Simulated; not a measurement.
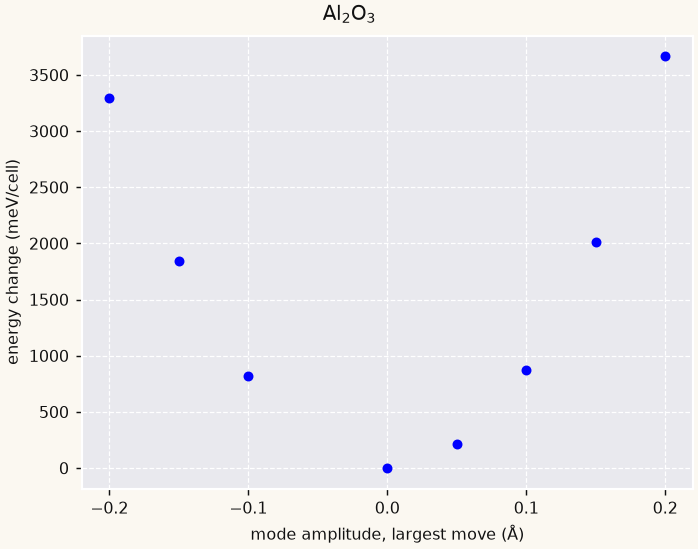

Plotted: energy change against mode amplitude for Al₂O₃, space group R-3c (No. 167).

Starting cell:
```
CELL_PARAMETERS angstrom
2.37957 1.37385 4.33164
-2.37957 1.37385 4.33164
0.00000 -2.74769 4.33164
ATOMIC_POSITIONS crystal
Al 0.85192 0.85192 0.85192
Al 0.64808 0.64808 0.64808
Al 0.14808 0.14808 0.14808
Al 0.35192 0.35192 0.35192
O 0.05639 0.44361 0.75000
O 0.75000 0.05639 0.44361
O 0.44361 0.75000 0.05639
O 0.94361 0.55639 0.25000
O 0.25000 0.94361 0.55639
O 0.55639 0.25000 0.94361
```

Displacement pattern for amplitude 1 (x, y, z for each atom, in the order of the cell):
```
atom      x      y      z
 Al1  -0.71  -0.71   0.00
 Al2   0.14  -0.99   0.00
 Al3   0.71   0.71   0.00
 Al4  -0.14   0.99   0.00
  O5  -0.24  -0.09   0.18
  O6   0.19  -0.46  -0.14
  O7  -0.35  -0.64  -0.04
  O8   0.24   0.09  -0.18
  O9  -0.19   0.46   0.14
 O10   0.35   0.64   0.04
```

Computed with an electronic-structure code: a normal mode of the cell frozen into a crystal at growing amplitude, by plane-wave density functional theory with PAW datasets, free energies less that of the undisturbed cell, pressure positive in compression; scalar-relativistic. Level: r2SCAN, no spin polarisation.

- wave cutoff: 500 eV
- k mesh: 6×6×6
- occupations: Gaussian
- smearing width: 0.05 eV
- k shift: (0, 0, 0) (mesh steps)
- start: relaxed

From this curve and the settings, what does the calculation give for the force along the mode, pressure and gap on the k mesh at the same points?

The force along the mode falls from 33.4 eV/Å at mode amplitude −0.20 Å to −38.6 eV/Å at 0.20 Å, and changes sign near 0.00 Å. The pressure goes from 12.3 GPa at mode amplitude −0.20 Å to 11.6 GPa at 0.20 Å, not monotonically, with a low of 0.0 GPa at 0.00 Å. The gap on the k mesh stays open and runs from 5.499 eV at mode amplitude −0.20 Å to 5.917 eV at 0.20 Å, with its largest value, 7.135 eV, at 0.00 Å.

```tsv
mode amplitude, largest move (Å)	force along the mode (eV/Å)	pressure (GPa)	gap on the k mesh (eV)
-0.20	33.4	12.3	5.499
-0.15	24.6	6.8	6.109
-0.10	16.3	2.9	6.640
0.00	0.0	0.0	7.135
0.05	-8.6	0.7	6.974
0.10	-17.9	2.9	6.696
0.15	-27.8	6.5	6.344
0.20	-38.6	11.6	5.917
```

Run times: 8 of the runs behind this (r2SCAN single point; inputs of 10 atoms) took 3.2 to 23 s of wall time each (median 23 s), on 2 threads of AMD EPYC 9R45 (Zen 5) or Intel Xeon Platinum 8175M (Skylake/Cascade Lake). Launch command: `dft run input.yaml --threads 2 --pin off --max-ram 5120MiB --backend cpu --events-out ev --progress --plain --runs-dir out`. The hosts were shared, so the times are rough. The program was a development build.
